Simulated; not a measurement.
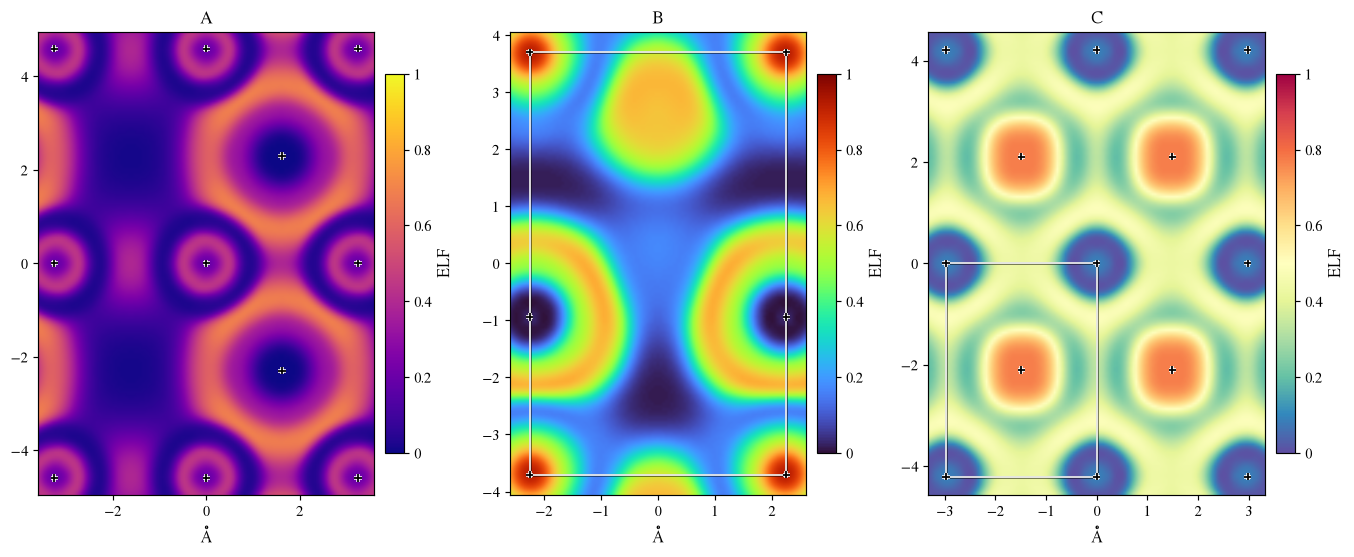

The ELF of 3 systems, each on a plane through atoms (crosses mark nuclei in the plane).

These are results of an electronic-structure code, DFT, r2SCAN, PAW with the program's default frozen-core files, scalar-relativistic; relaxation of cell and atoms, not measurements.

System 1: AlRh, the (011) plane of the conventional cell. Space group Pm-3m; a cell that goes back to a database of computed crystals (as listed there, or changed since), not necessarily the ambient phase; computed without spin polarisation.

System 2: Mg2Sn, the (101) plane of the conventional cell. Space group Fm-3m; computed pressure about 7 GPa in this cell.

System 3: CdTe, the (010) plane of the conventional cell. Space group P6₃mc; a cell that goes back to a database of computed crystals (as listed there, or changed since), not necessarily the ambient phase; computed pressure about 4 GPa in this cell.

```
Cd Te
1.0
     4.50218    0.00000    0.00000
    -2.25109    3.89900    0.00000
     0.00000    0.00000    7.40590
Cd Te
2 2
Cartesian
  0.0000 2.5993 0.0062
  2.2511 1.2997 3.7092
  0.0000 2.5993 2.7710
  2.2511 1.2997 6.4739
```

Which map belongs to which system?

Panel A is system 2, Mg2Sn: the plane holds Mg and Sn. Mg–Sn (2.81 Å): the ELF peaks at about 0.70 in the valence shell of Sn, 1.5 Å from its nucleus, and is about 0.65 at the midpoint. Panel B is system 3, CdTe: the plane holds Cd and Te. Cd–Te (2.76 Å): the ELF is about 0.50 at the midpoint. Panel C is system 1, AlRh: the plane holds Al and Rh. Al–Rh (2.58 Å): the ELF is about 0.35 at the midpoint.

Timing: 3 timed runs behind this (r2SCAN relaxation; inputs of 2 to 4 atoms) took 18 s to 2.1 min of wall time each, on one thread of Arm Neoverse V1 or Arm Neoverse V2. Launch command: `dft run input.yaml --threads 1 --pin off --max-ram 3072MiB --backend cpu --events-out ev --progress --plain --runs-dir out`. The hosts were shared with other jobs. The program was a development build.
